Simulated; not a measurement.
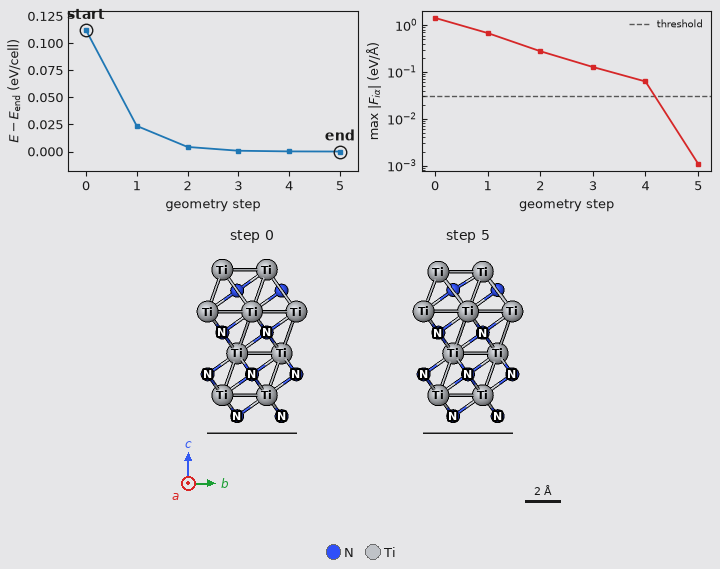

First and last geometry of a constrained relaxation of a slab of composition TiN (cut from the Fm-3m phase), with the history of the run. The picture is a ball-and-stick view of the 3 × 2 repeat of the cell, outlined in the plane, without the vacuum, seen along the a axis.

Case: clean slab, lower half held. The slab is the (1 1 1) face of TiN. 4 atoms are held fixed.

The calculation used DFT PBEsol, scalar-relativistic, plane waves, PAW. Set-up: plane-wave cutoff 420 eV; k-point mesh 12 × 12 × 1; occupations gaussian; smearing width 0.1 eV; no spin polarisation; dipole correction; atoms relaxed in a fixed cell; force threshold 0.03 eV/Å; at most 70 steps.

Question: Did the run converge, and what did it change?

Answer: It converged. Over 5 geometry steps the energy falls by 0.112 eV per cell of the calculation. The largest force component left free by the constraints goes from 1.4 to 0.0011 eV/Å. A Ti atom moves most: 0.12 Å along the normal (−c). By element the largest moves are Ti 0.12 Å, N 0.04 Å. The cell stays as it was. Some distances before and after: Ti–Ti 2.973 → 2.870 Å, N–Ti 2.102 → 2.017 Å, N–Ti 2.102 → 2.118 Å, Ti–Ti 2.973 → 2.981 Å. Bond angles that change, for instance: Ti–N–Ti 90.0° → 95.0°, Ti–N–Ti 180.0° → 175.8°, Ti–N–Ti 90.0° → 87.9°. The run took 24 s on 2 threads of Intel(R) Xeon(R) 6975P-C (Granite Rapids) (shared host), peak memory 0.52 GiB.

```
step  E − E(0), meV/atom  largest force component, eV/Å
   0                0.00                         1.4281
   1              -11.06                         0.6784
   2              -13.49                         0.2777
   3              -13.93                         0.1276
   4              -14.01                         0.0626
   5              -14.02                         0.0011
```
